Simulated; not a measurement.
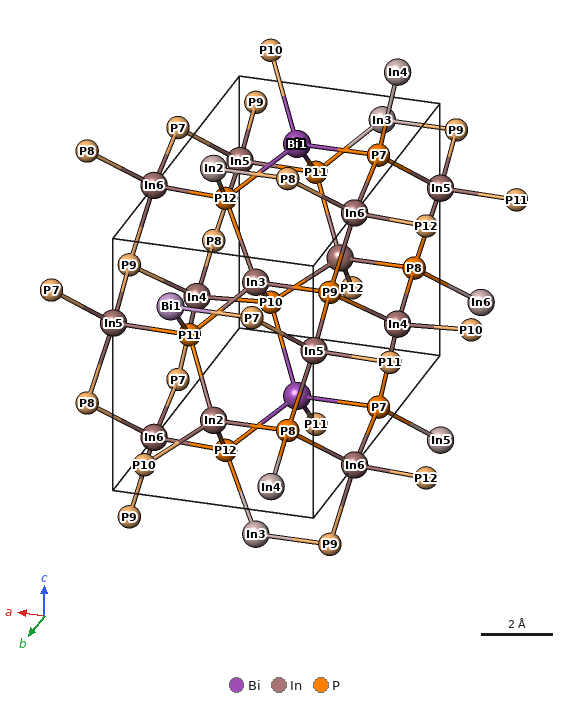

The input geometry (ball-and-stick view of the cell of the calculation, seen at an oblique angle; neighbours outside the cell are drawn fainter; atoms are numbered from 1 in the order of the input). Near neighbours in the crystal (not all of them lie inside the picture): Bi has 4 P at 2.75 to 2.80 Å; In has 4 P at 2.53 to 2.56 Å; P has 1 Bi at 2.75 to 2.80 Å and 3 In at 2.53 to 2.56 Å; P has 4 In at 2.55 to 2.56 Å.

**Geometry relaxation of In5BiP6 (charge +1) (part 1 of 2)**

The run: geometry relaxation of In5BiP6 (defect cell, 12 atoms in the cell, total charge +1). Method and program: DFT PBE, scalar-relativistic, plane waves, PAW, spin-polarised.

The structure derives from a Materials Project entry. It belongs to a series of runs on one base structure; here: Bi on a In site (b), charge +1, atoms relaxed at the host's cell. Figures and captions count atoms from 1; the log counts them from 0 in places.

## What the program printed
```
Engine: dft, aarch64-unknown-linux-gnu
Pseudopotentials: kind: paw
Pseudopotential: Bi, paw, valence charge 15, recommended cutoff 420 eV (normal), Bi.paw
Pseudopotential: In, paw, valence charge 13, recommended cutoff 420 eV (normal), In.paw
Pseudopotential: P, paw, valence charge 5, recommended cutoff 420 eV (normal), P.paw
Functional definition: PBE
  parameter kappa = 0.804
  parameter beta = 0.06672455060314922
  exchange = pbe_x(kappa = kappa, mu = beta*pi^2/3)
  correlation = pbe_c(beta = beta)
Crystal: 12 atoms, lattice volume = 317.405 Å³
Basis set: ecut = 420 eV, 6191 PW (Γ), exchange–correlation on 96×100×100 points (8 copies of the dense FFT grid, shifted against one another)
Bands: 67, of which v1, the nominal top of the filled ones, is band 55 counted from 1 (54 counted from 0)
Symmetry: 6 space group operations
Space group: P31m (ITA 157), of the structure as read, at distance tolerance 6.8e-5 Å
Magnetic group: BNS 157.53 (UNI 1283), of the structure as read, at distance tolerance 6.8e-5 Å
k-points: 7 of 27 (time reversal used)
Non-local potential: Bi, projectors of the file, l = 0: 2, l = 1: 2, l = 2: 2, l = 3: 2
Non-local potential: In, projectors of the file, l = 0: 2, l = 1: 2, l = 2: 2, l = 3: 2
Non-local potential: P, projectors of the file, l = 0: 2, l = 1: 2, l = 2: 2
PAW form: soft (Blöchl's): semilocal exchange-correlation on the pseudo side does not see the compensation charge
PAW one-centre angular grid: Bi, 590 points (default); XC on 64 Gauss nodes
PAW one-centre angular grid: In, 590 points (default); XC on 64 Gauss nodes
PAW one-centre angular grid: P, 110 points (default); XC on 64 Gauss nodes
Initial density: superposition of atomic densities (chi_scale 0.1, normalization cell)
Starting moments: Σ|m| = 1 μB on 5 of 12 sites
Initial wavefunctions: pseudopotential atomic-orbital guess
Functional: x = pbe(κ = 0.804, μ = 0.2195149727645171), c = pbe(β = 0.06672455060314922)
SCF iter   1: F=—  HF=-44930.379899 eV  |F-HF|=—  |Δ(HF+E_count)|=         —  Δρ=2.10e-2 (↑1.96e-2 ↓2.10e-2)  dr2=7.78e0  dr2_m=2.12e-2  M=0.402 μB ∫|m|=0.462 μB  β_m=0.30  ethr=3.10e-3  ⟨swp⟩=7.1  Hψ=4016  notcnv=0  defer=2
preconditioner: auto → Resta (q_TF=auto, 2.283 Å⁻¹)  ε∞=3.7  [insulator: Δε(μ)=0.134 eV  Ē_g=12.651 eV  σ=0.010 eV  W_gap=0.54  n_scr=70 (ndim 8)  ℏωp=20.7 eV  f_vac=0.000  D(μ)=20.26/eV (n_scr^D=210)  ε∞_Penn≈3.7]
spin=Collinear: Resta preconditioning applied to the charge; magnetization (m = ρ↑ − ρ↓) channel mixes plain (no charge-response kernel on spin).
SCF iter   2: F=—  HF=-44929.058902 eV  |F-HF|=—  |Δ(HF+E_count)|=    1.32e0  Δρ=1.43e-2 (↑1.32e-2 ↓1.43e-2)  dr2=3.20e0  dr2_m=1.19e-2  M=0.334 μB ∫|m|=0.390 μB  β_m=0.30  ethr=3.10e-3  ⟨swp⟩=2.0  Hψ=1231  notcnv=0  defer=84
SCF iter   3: F=—  HF=-44928.271679 eV  |F-HF|=—  |Δ(HF+E_count)|=   7.87e-1  Δρ=4.59e-3 (↑4.29e-3 ↓4.59e-3)  dr2=2.45e-1  dr2_m=6.33e-3  M=0.333 μB ∫|m|=0.377 μB  β_m=0.30  ethr=2.94e-3  ⟨swp⟩=3.4  Hψ=1338  notcnv=0  defer=84
SCF iter   4: F=—  HF=-44928.260156 eV  |F-HF|=—  |Δ(HF+E_count)|=   1.15e-2  Δρ=1.72e-3 (↑1.72e-3 ↓1.46e-3)  dr2=1.96e-2  dr2_m=3.26e-3  M=0.333 μB ∫|m|=0.372 μB  β_m=0.30  ethr=2.25e-4  ⟨swp⟩=3.6  Hψ=1811  notcnv=0  defer=76
SCF iter   5: F=—  HF=-44928.267077 eV  |F-HF|=—  |Δ(HF+E_count)|=   6.92e-3  Δρ=1.27e-3 (↑1.27e-3 ↓1.07e-3)  dr2=9.19e-3  dr2_m=1.69e-3  M=0.333 μB ∫|m|=0.369 μB  β_m=0.30  ethr=1.80e-5  ⟨swp⟩=2.6  Hψ=1037  notcnv=0  defer=76
SCF iter   6: F=—  HF=-44928.275202 eV  |F-HF|=—  |Δ(HF+E_count)|=   8.13e-3  Δρ=6.61e-4 (↑6.27e-4 ↓6.61e-4)  dr2=1.36e-3  dr2_m=8.89e-4  M=0.333 μB ∫|m|=0.367 μB  β_m=0.30  ethr=8.43e-6  ⟨swp⟩=3.3  Hψ=1844  notcnv=0  defer=76
SCF iter   7: F=—  HF=-44928.277284 eV  |F-HF|=—  |Δ(HF+E_count)|=   2.08e-3  Δρ=4.47e-4 (↑3.94e-4 ↓4.47e-4)  dr2=2.56e-4  dr2_m=4.72e-4  M=0.333 μB ∫|m|=0.366 μB  β_m=0.30  ethr=1.24e-6  ⟨swp⟩=2.4  Hψ=1318  notcnv=0  defer=76
Mixer restart at iter 7: flushing history
spin-set hold released at iteration 7 (site moments contracting): the magnetisation degrees of freedom join the quasi-Newton model from the next iteration; the mixer history was flushed
SCF iter   8: F=—  HF=-44928.277527 eV  |F-HF|=—  |Δ(HF+E_count)|=   2.43e-4  Δρ=3.20e-4 (↑2.88e-4 ↓3.20e-4)  dr2=8.59e-5  dr2_m=2.53e-4  M=0.333 μB ∫|m|=0.366 μB  β_m=0.63  ethr=2.35e-7  ⟨swp⟩=2.3  Hψ=1335  notcnv=0  defer=76
SCF iter   9: F=—  HF=-44928.277946 eV  |F-HF|=—  |Δ(HF+E_count)|=   4.19e-4  Δρ=5.13e-5 (↑5.13e-5 ↓4.93e-5)  dr2=7.33e-6  dr2_m=6.38e-6  M=0.333 μB ∫|m|=0.365 μB  β_m=0.70  ethr=1.43e-8  ⟨swp⟩=21.1  Hψ=9906  notcnv=0
SCF iter  10: F=—  HF=-44928.277980 eV  |F-HF|=—  |Δ(HF+E_count)|=   3.43e-5  Δρ=1.49e-5 (↑1.49e-5 ↓1.41e-5)  dr2=1.58e-6  dr2_m=4.31e-7  M=0.333 μB ∫|m|=0.365 μB  β_m=0.85  ethr=6.72e-9  ⟨swp⟩=14.9  Hψ=8166  notcnv=0
SCF iter  11: F=-44928.277987 eV  HF=-44928.277987 eV  |F-HF|=8.00e-8  |Δ(HF+E_count)|=   6.48e-6  Δρ=3.14e-6 (↑3.11e-6 ↓3.14e-6)  dr2=3.04e-7  dr2_m=3.25e-9  M=0.333 μB ∫|m|=0.365 μB  ethr=1.45e-9  ⟨swp⟩=13.6  Hψ=7789  notcnv=0
SCF 1 converged in 11 iterations: F = -44928.277987 eV  dr2 = 3.04e-7
  greatest PAW one-centre occupation: 0.988 electrons in one spin orbital (limit 2), on the Bi atom at site 0 (counted from 0), in its partial waves of l = 2
relax step   1: F+E_penalty+E_count = -44928.27798666 eV  Δ(F+E_penalty+E_count) = +0.000e0 eV  max|allowed force component| = 4.896e-1 eV/Å  Δτ_max = 0.0000 Å  (11 SCF iters, dr2 threshold 1.56e-5 eV, accepted)
Initial density: handed on by an earlier stage of this run
Starting moments: Σ|m| = 1 μB on 5 of 12 sites; this step starts from the density that it was given
Initial wavefunctions: those handed on with the density
iter 1 solved again at ethr=1.35e-4 eV; its pass at ethr=3.10e-3 eV (dr2=1.47e-1 eV) is discarded
SCF iter   1: F=—  HF=-44928.341189 eV  |F-HF|=—  |Δ(HF+E_count)|=         —  Δρ=2.82e-3 (↑2.54e-3 ↓2.82e-3)  dr2=1.50e-1  dr2_m=3.51e-4  M=0.333 μB ∫|m|=0.361 μB  β_m=0.30  ethr=1.35e-4  ⟨swp⟩=2.0  Hψ=3648  notcnv=0  defer=94
preconditioner: auto → Resta (q_TF=auto, 2.283 Å⁻¹)  ε∞=3.7  [insulator: Δε(μ)=0.097 eV  Ē_g=12.528 eV  σ=0.010 eV  W_gap=0.75  n_scr=70 (ndim 8)  ℏωp=20.7 eV  f_vac=0.036  D(μ)=19.97/eV (n_scr^D=198)  ε∞_Penn≈3.7]
spin=Collinear: Resta preconditioning applied to the charge; magnetization (m = ρ↑ − ρ↓) channel mixes plain (no charge-response kernel on spin).
SCF iter   2: F=—  HF=-44928.317084 eV  |F-HF|=—  |Δ(HF+E_count)|=   2.41e-2  Δρ=1.85e-3 (↑1.65e-3 ↓1.85e-3)  dr2=5.46e-2  dr2_m=1.96e-4  M=0.333 μB ∫|m|=0.360 μB  β_m=0.53  ethr=1.35e-4  ⟨swp⟩=2.5  Hψ=968  notcnv=0  defer=94
SCF iter   3: F=—  HF=-44928.306248 eV  |F-HF|=—  |Δ(HF+E_count)|=   1.08e-2  Δρ=4.18e-4 (↑4.03e-4 ↓4.18e-4)  dr2=2.31e-3  dr2_m=1.88e-5  M=0.333 μB ∫|m|=0.359 μB  β_m=0.75  ethr=5.01e-5  ⟨swp⟩=3.0  Hψ=1263  notcnv=0  defer=94
SCF iter   4: F=—  HF=-44928.306432 eV  |F-HF|=—  |Δ(HF+E_count)|=   1.84e-4  Δρ=7.90e-5 (↑7.65e-5 ↓7.90e-5)  dr2=1.67e-4  dr2_m=5.69e-7  M=0.333 μB ∫|m|=0.359 μB  β_m=0.76  ethr=2.12e-6  ⟨swp⟩=2.0  Hψ=1314  notcnv=0  defer=94
SCF iter   5: F=—  HF=-44928.306457 eV  |F-HF|=—  |Δ(HF+E_count)|=   2.50e-5  Δρ=2.96e-5 (↑2.92e-5 ↓2.96e-5)  dr2=1.82e-5  dr2_m=3.65e-8  M=0.333 μB ∫|m|=0.359 μB  β_m=0.84  ethr=1.53e-7  ⟨swp⟩=2.6  Hψ=1234  notcnv=0  defer=94
SCF iter   6: F=-44928.306474 eV  HF=-44928.306472 eV  |F-HF|=2.14e-6  |Δ(HF+E_count)|=   1.43e-5  Δρ=1.09e-5 (↑1.08e-5 ↓1.09e-5)  dr2=2.73e-6  dr2_m=1.90e-9  M=0.333 μB ∫|m|=0.359 μB  ethr=1.37e-8  ⟨swp⟩=20.6  Hψ=8913  notcnv=0
SCF 2 converged in 6 iterations: F = -44928.306474 eV  dr2 = 2.73e-6
  Residual-converged pass: ⟨swp⟩=1.1  Hψ=996  notcnv=0  max |occ|·‖R‖ = 7.1e-9 eV (tolerance 1.0e-8 eV)  dr2=2.73e-6  dr2_m=1.90e-9  dr2_onsite=4.38e-8  max |Δocc| = 2.2e-47
relax step   2: F+E_penalty+E_count = -44928.30647388 eV  Δ(F+E_penalty+E_count) = -2.849e-2 eV  max|allowed force component| = 7.522e-1 eV/Å  Δτ_max = 0.1387 Å  (6 SCF iters, dr2 threshold 1.50e-5 eV, accepted)
SCF iter   1: F=—  HF=-44928.371269 eV  |F-HF|=—  |Δ(HF+E_count)|=         —  Δρ=1.19e-3 (↑1.00e-3 ↓1.19e-3)  dr2=2.45e-2  dr2_m=1.53e-4  M=0.333 μB ∫|m|=0.360 μB  β_m=0.30  ethr=2.51e-4  ⟨swp⟩=5.9  Hψ=2604  notcnv=0  defer=86
preconditioner: auto → Resta (q_TF=auto, 2.283 Å⁻¹)  ε∞=3.7  [insulator: Δε(μ)=0.097 eV  Ē_g=12.558 eV  σ=0.010 eV  W_gap=0.75  n_scr=70 (ndim 8)  ℏωp=20.7 eV  f_vac=0.036  D(μ)=19.97/eV (n_scr^D=198)  ε∞_Penn≈3.7]
spin=Collinear: Resta preconditioning applied to the charge; magnetization (m = ρ↑ − ρ↓) channel mixes plain (no charge-response kernel on spin).
SCF iter   2: F=—  HF=-44928.367540 eV  |F-HF|=—  |Δ(HF+E_count)|=   3.73e-3  Δρ=7.82e-4 (↑6.54e-4 ↓7.82e-4)  dr2=8.77e-3  dr2_m=8.25e-5  M=0.333 μB ∫|m|=0.360 μB  β_m=0.53  ethr=2.25e-5  ⟨swp⟩=2.7  Hψ=1400  notcnv=0  defer=86
SCF iter   3: F=—  HF=-44928.365872 eV  |F-HF|=—  |Δ(HF+E_count)|=   1.67e-3  Δρ=1.87e-4 (↑1.73e-4 ↓1.87e-4)  dr2=4.40e-4  dr2_m=5.82e-6  M=0.333 μB ∫|m|=0.361 μB  β_m=0.73  ethr=8.04e-6  ⟨swp⟩=3.0  Hψ=1284  notcnv=0  defer=86
iter 4 did not close the SCF: its close was put off for a magnetic moment that had not settled (scf_convergence_deferred on its scf_iter line)
SCF iter   4: F=-44928.365889 eV  HF=-44928.365893 eV  |F-HF|=3.32e-6  |Δ(HF+E_count)|=   2.06e-5  Δρ=3.16e-5 (↑3.06e-5 ↓3.16e-5)  dr2=2.98e-5  dr2_m=7.94e-8  M=0.333 μB ∫|m|=0.361 μB  β_m=0.76  ethr=3.24e-8  ⟨swp⟩=20.6  Hψ=9960  notcnv=0
SCF iter   5: F=-44928.365901 eV  HF=-44928.365899 eV  |F-HF|=2.45e-6  |Δ(HF+E_count)|=   6.48e-6  Δρ=1.32e-5 (↑1.29e-5 ↓1.32e-5)  dr2=3.31e-6  dr2_m=1.42e-8  M=0.333 μB ∫|m|=0.361 μB  ethr=2.74e-8  ⟨swp⟩=12.4  Hψ=7908  notcnv=0
SCF 3 converged in 5 iterations: F = -44928.365901 eV  dr2 = 3.31e-6
relax step   3: F+E_penalty+E_count = -44928.36590150 eV  Δ(F+E_penalty+E_count) = -5.943e-2 eV  max|allowed force component| = 1.069e-1 eV/Å  Δτ_max = 0.0546 Å  (5 SCF iters, dr2 threshold 3.54e-5 eV, accepted)
SCF iter   1: F=—  HF=-44928.366800 eV  |F-HF|=—  |Δ(HF+E_count)|=         —  Δρ=3.28e-4 (↑3.07e-4 ↓3.28e-4)  dr2=1.08e-3  dr2_m=9.60e-6  M=0.333 μB ∫|m|=0.361 μB  β_m=0.30  ethr=2.21e-5  ⟨swp⟩=4.4  Hψ=1829  notcnv=0  defer=84
preconditioner: auto → Resta (q_TF=auto, 2.283 Å⁻¹)  ε∞=3.7  [insulator: Δε(μ)=0.098 eV  Ē_g=12.541 eV  σ=0.010 eV  W_gap=0.75  n_scr=70 (ndim 8)  ℏωp=20.7 eV  f_vac=0.036  D(μ)=19.97/eV (n_scr^D=198)  ε∞_Penn≈3.7]
spin=Collinear: Resta preconditioning applied to the charge; magnetization (m = ρ↑ − ρ↓) channel mixes plain (no charge-response kernel on spin).
SCF iter   2: F=—  HF=-44928.366667 eV  |F-HF|=—  |Δ(HF+E_count)|=   1.33e-4  Δρ=2.29e-4 (↑2.17e-4 ↓2.29e-4)  dr2=5.26e-4  dr2_m=5.53e-6  M=0.333 μB ∫|m|=0.361 μB  β_m=0.64  ethr=9.93e-7  ⟨swp⟩=2.0  Hψ=1255  notcnv=0  defer=84
SCF iter   3: F=—  HF=-44928.366572 eV  |F-HF|=—  |Δ(HF+E_count)|=   9.50e-5  Δρ=3.03e-5 (↑3.03e-5 ↓2.84e-5)  dr2=1.08e-5  dr2_m=1.63e-7  M=0.333 μB ∫|m|=0.361 μB  β_m=0.71  ethr=4.82e-7  ⟨swp⟩=2.0  Hψ=1155  notcnv=0  defer=84
SCF iter   4: F=—  HF=-44928.366573 eV  |F-HF|=—  |Δ(HF+E_count)|=   1.46e-6  Δρ=1.02e-5 (↑1.02e-5 ↓7.93e-6)  dr2=1.52e-6  dr2_m=2.48e-8  M=0.333 μB ∫|m|=0.361 μB  β_m=0.75  ethr=9.88e-9  ⟨swp⟩=2.4  Hψ=1599  notcnv=0  defer=84
iter 5 did not close the SCF: its close was put off for a magnetic moment that had not settled (scf_convergence_deferred on its scf_iter line)
SCF iter   5: F=-44928.366574 eV  HF=-44928.366574 eV  |F-HF|=7.37e-8  |Δ(HF+E_count)|=   4.40e-7  Δρ=3.27e-6 (↑2.72e-6 ↓3.27e-6)  dr2=1.66e-7  dr2_m=1.97e-9  M=0.333 μB ∫|m|=0.361 μB  β_m=0.80  ethr=6.56e-10  ⟨swp⟩=19.3  Hψ=7917  notcnv=0
SCF iter   6: F=-44928.366574 eV  HF=-44928.366574 eV  |F-HF|=1.98e-8  |Δ(HF+E_count)|=   1.09e-7  Δρ=1.15e-6 (↑1.15e-6 ↓1.09e-6)  dr2=2.35e-8  dr2_m=1.56e-10  M=0.333 μB ∫|m|=0.361 μB  ethr=1.53e-10  ⟨swp⟩=7.6  Hψ=6153  notcnv=0
SCF 4 converged in 6 iterations: F = -44928.366574 eV  dr2 = 2.35e-8
relax step   4: F+E_penalty+E_count = -44928.36657403 eV  Δ(F+E_penalty+E_count) = -6.725e-4 eV  max|allowed force component| = 1.739e-2 eV/Å  Δτ_max = 0.0249 Å  (6 SCF iters, dr2 threshold 7.15e-7 eV, accepted)
iter 1 solved again at ethr=2.16e-11 eV; its pass at ethr=3.10e-3 eV (dr2=2.35e-8 eV) is discarded
SCF iter   1: F=—  HF=-44928.366574 eV  |F-HF|=—  |Δ(HF+E_count)|=         —  Δρ=1.15e-6 (↑1.15e-6 ↓1.09e-6)  dr2=2.35e-8  dr2_m=1.56e-10  M=0.333 μB ∫|m|=0.361 μB  β_m=0.30  ethr=2.16e-11  ⟨swp⟩=1.0  Hψ=2296  notcnv=0
preconditioner: auto → Resta (q_TF=auto, 2.283 Å⁻¹)  ε∞=3.7  [insulator: Δε(μ)=0.099 eV  Ē_g=12.541 eV  σ=0.010 eV  W_gap=0.75  n_scr=70 (ndim 8)  ℏωp=20.7 eV  f_vac=0.036  D(μ)=19.97/eV (n_scr^D=198)  ε∞_Penn≈3.7]
spin=Collinear: Resta preconditioning applied to the charge; magnetization (m = ρ↑ − ρ↓) channel mixes plain (no charge-response kernel on spin).
SCF iter   2: F=-44928.366574 eV  HF=-44928.366574 eV  |F-HF|=1.58e-8  |Δ(HF+E_count)|=   8.38e-9  Δρ=8.73e-7 (↑8.73e-7 ↓8.60e-7)  dr2=1.33e-8  dr2_m=9.99e-11  M=0.333 μB ∫|m|=0.361 μB  ethr=2.16e-11  ⟨swp⟩=8.1  Hψ=4935  notcnv=0
SCF 5 converged in 2 iterations: F = -44928.366574 eV  dr2 = 1.33e-8
relax step   5: F+E_penalty+E_count = -44928.36657404 eV  Δ(F+E_penalty+E_count) = -4.460e-9 eV  max|allowed force component| = 1.739e-2 eV/Å  Δτ_max = 0.0000 Å  (2 SCF iters, accepted)
```

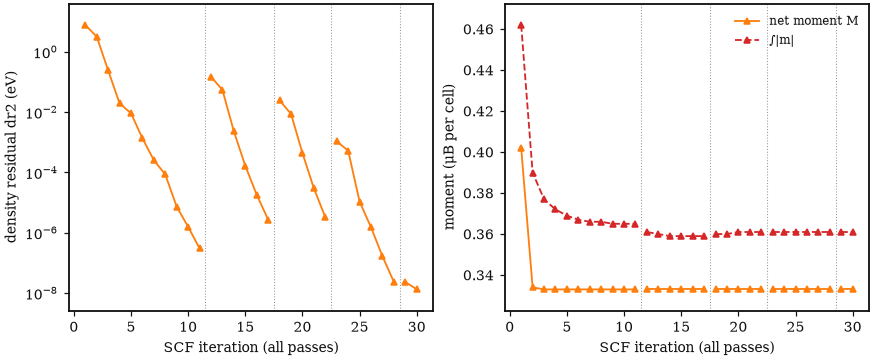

Convergence of the self-consistent field: density residual dr2 and magnetic moment against the SCF iteration. The dotted lines part the SCF passes of the relaxation: geometry steps, rejected trials and re-solves on a re-selected basis. The 5 passes take 2 to 11 iterations each, 30 in all. The net moment stays at 0.3 μB per cell.

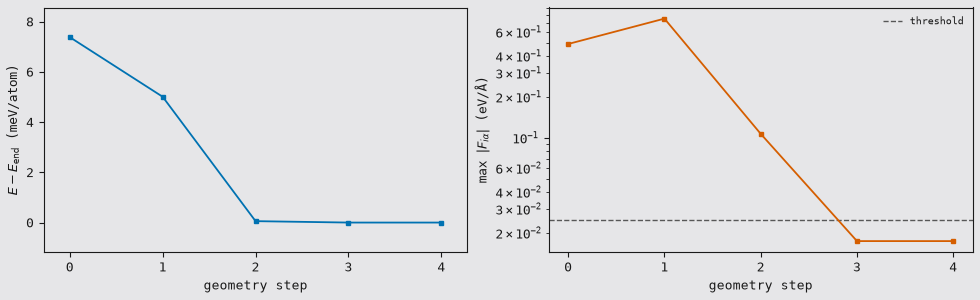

Progress of the relaxation, step by step (the first geometry is step 0 here and step 1 in the log).

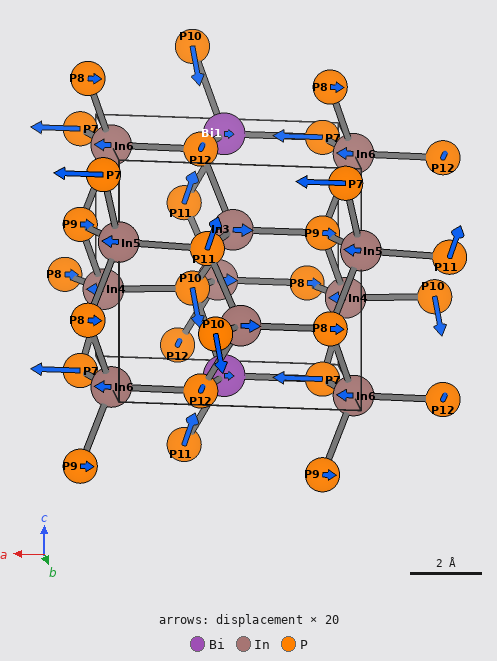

The starting structure with the displacements as blue arrows, magnified 20 times (ball-and-stick view of the cell of the calculation, with bonded neighbours outside it, seen at an oblique angle). The atom that moves furthest is P7 (0.072 Å). By element the largest moves are P 0.072 Å, In 0.030 Å, Bi 0.015 Å. The cell stays as it was. Among the contacts that change: Bi1–P7 2.804 → 2.717 Å, Bi1–P10 2.755 → 2.700 Å, In4–P10 2.543 → 2.576 Å, In2–P10 2.526 → 2.558 Å. Among the angles that change: In2–P12–In3 112.8° → 110.6°. Over 4 geometry steps the energy falls by 7.4 meV per atom. Largest force component: 0.49 eV/Å at the start, 0.017 eV/Å at the end. (Atoms are counted from 1 in the order of the input.)

```
SCF converged after 2 iterations
Magnetization: 0.3333 μB (54.6667 up, 54.3333 down)
Absolute magnetization: 0.3603 μB (∫|ρ↑−ρ↓|, with the PAW one-centre terms)
Spin contamination: 0.0006 ħ² per cell (⟨S²⟩ above its minimum at these occupations)
Per-site moments (μB) at R_I (Å): [(0.020753998106329535, 1.113545604231247), (0.0006283033049327392, 1.0486874599551488), (0.0006283033049326162, 1.0486874599551488), (0.0013024523970138065, 1.05031958182217), (0.0013024523970139494, 1.0503195818221704), (0.0013024523970138846, 1.050319581822171), (0.04350965845145966, 1.0611779561077122), (0.0018691396448885463, 1.0486874599551488), (0.0018691396448884973, 1.0486874599551488), (0.043237226954072894, 1.0552739876074166), (0.0432372269540728, 1.0552739876074166), (0.04323722695407285, 1.0552739876074166)]
Free energy (F): -44928.366574 eV
Harris-Foulkes:  -44928.366574 eV  (|F-HF|=1.58e-8)
Internal energy: -44928.365575 eV  (E = F + TS)
E sigma→0 (E₀):  -44928.366075 eV
Entropy (-TS):   -0.000999 eV (-0.083 meV/atom)
Fermi energy:    7.129981 eV
--- Per-component energies (eV) ---
  E_band       = -421.326998
  E_kinetic    = 1924.557245
  E_local      = -8877.689207  (includes V_loc(G=0)·N_el)
  E_nonlocal   = 2599.380190
  E_hartree    = 3388.779966
  E_xc         = -1584.224108
  E_vxc        = -989.237354  (∫ρ·V_xc dr)
  E_paw        = -34858.477528  (= ΣΔE_a)
  E_vpaw       = -1855.897390  (= ΣTr[D̂ρ^β])
  E_aug_tail   = -0.000285  (compensation charges beyond the density's cutoff)
  E_ewald      = -7520.691848
  E_smearing   = -0.000999  (= −TS)
  E_closure    = 0.000000  (closes the sum)
  E_deformation_potential = 12.743599  (in the stress; not in F)
  Σ components = -44928.366574   (vs F -44928.366574, Δ=0.00e0)
```

Run time: a run of the PBE relaxation behind this (12 atoms in its input) took 74 s (wall time) on 4 threads of Arm Neoverse V1, with a peak memory of 0.92 GiB. The command was `dft run input.yaml --threads 4 --pin off --max-ram 10240MiB --backend cpu --events-out ev --progress --plain --runs-dir out`. The machine was shared with other jobs. The program was a development build.
